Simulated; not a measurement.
System: CaHCl, space group P4/nmm, 6 atoms in the cell.

```xyz
6
Lattice="3.8510 0.0000 0.0000 0.0000 3.8510 0.0000 0.0000 0.0000 6.8610" Properties=species:S:1:pos:R:3 pbc="T T T"
Ca    1.9255    0.0000    5.8593
Ca    0.0000    1.9255    1.0017
Cl    1.9255    0.0000    2.0926
Cl    0.0000    1.9255    4.7684
H     1.9255    1.9255    0.0000
H     0.0000    0.0000    0.0000
```

Computed with an electronic-structure code: LDA, all-electron LAPW, no spin polarisation, no spin-orbit coupling, 7×7×4 k mesh, Fermi-Dirac smearing of 0.05 eV.

What will the density of states look like?

There is a gap; over the k points computed it is 4.07 eV (direct to within 0.02 eV). Within the window shown, the tallest peak of the filled states lies 2.3 eV under the valence-band top, at about 8.2 states per eV and cell.

Forces of over 1 eV/Å show positions far from the minimum, so gaps and moduli don't describe the material at rest. LDA, GGA and most meta-GGA functionals understate gaps.

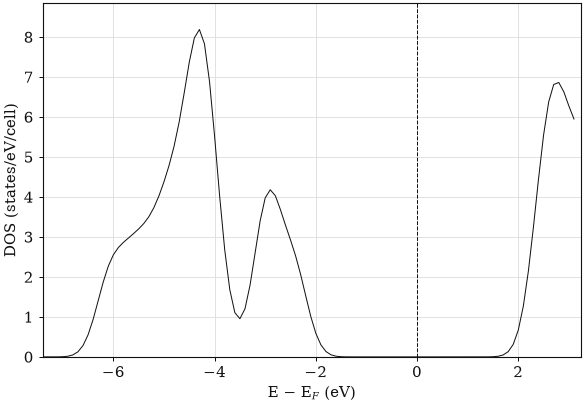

Density of states. Energies are counted from the Fermi level. The DOS curve is built from the levels of the k mesh with Gaussians 0.55 eV wide, which also blur the band edges; ripples of that width can come from the mesh.

Run time: a run of the LDA band structure behind this (6 atoms in its input) took 13 s on 4 threads of Intel Xeon at 2.5 GHz (Skylake/Cascade Lake). Command: `dft run input.yaml --threads 4 --pin off --max-ram 12288MiB --backend cpu --events-out ev --progress --plain --runs-dir out`. The host was shared with other jobs. The program was a development build.
